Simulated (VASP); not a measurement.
System: TeO$_{2}$.

```xyz
12
Lattice="4.8164 0.0000 0.0000 0.0000 4.8164 0.0000 0.0000 0.0000 7.4357" Properties=species:S:1:pos:R:3 pbc="T T T"
Te    0.0830    0.0830    0.0000
Te    2.3252    2.4912    5.5768
Te    2.4912    2.3252    1.8589
Te    4.7334    4.7334    3.7179
O     1.1991    0.6829    1.4408
O     1.7253    3.6074    7.0176
O     3.0911    1.2091    3.2997
O     3.6074    1.7253    0.4181
O     1.2091    3.0911    4.1360
O     3.6173    4.1335    5.1587
O     0.6829    1.1991    5.9949
O     4.1335    3.6173    2.2770
```

Space group P4₃2₁2; a structure from a database of computed crystals, not necessarily the ambient phase.

These are results of Kohn-Sham DFT of a periodic cell, PBEsol, VASP PAW PBE potentials, hard in VASP, not measurements.

Q: What will maps of the valence pseudo-density and electron localisation function show?

A: Te–O (2.13 Å): the density is about 0.55 e/Å³ at the midpoint; the ELF peaks at about 0.80 between the atoms; a polar covalent bond.

Q: Does the calculation make it a metal, or give it a gap?

A: It is gapped, with a Kohn–Sham gap of 2.9 eV on the k-point mesh (the band edges may lie off the mesh, which would make the gap smaller).

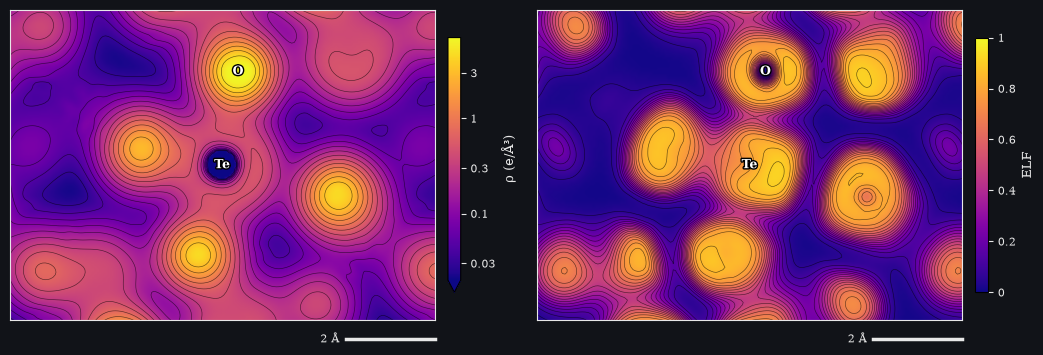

Computed valence pseudo-density and electron localisation function on the (111) plane of the conventional cell, in this order. Atoms just off the plane (Te, 0.7 Å away and O, 0.4 Å away) can leave unmarked features too.

Timing: the PBEsol single point behind this (12 atoms in its input) needed 3.9 min of wall time on one MPI rank of Intel Xeon 6975P-C (Granite Rapids). Launch command: `mpirun -np 1 vasp_std > vasp.out`. The host was shared with other jobs.
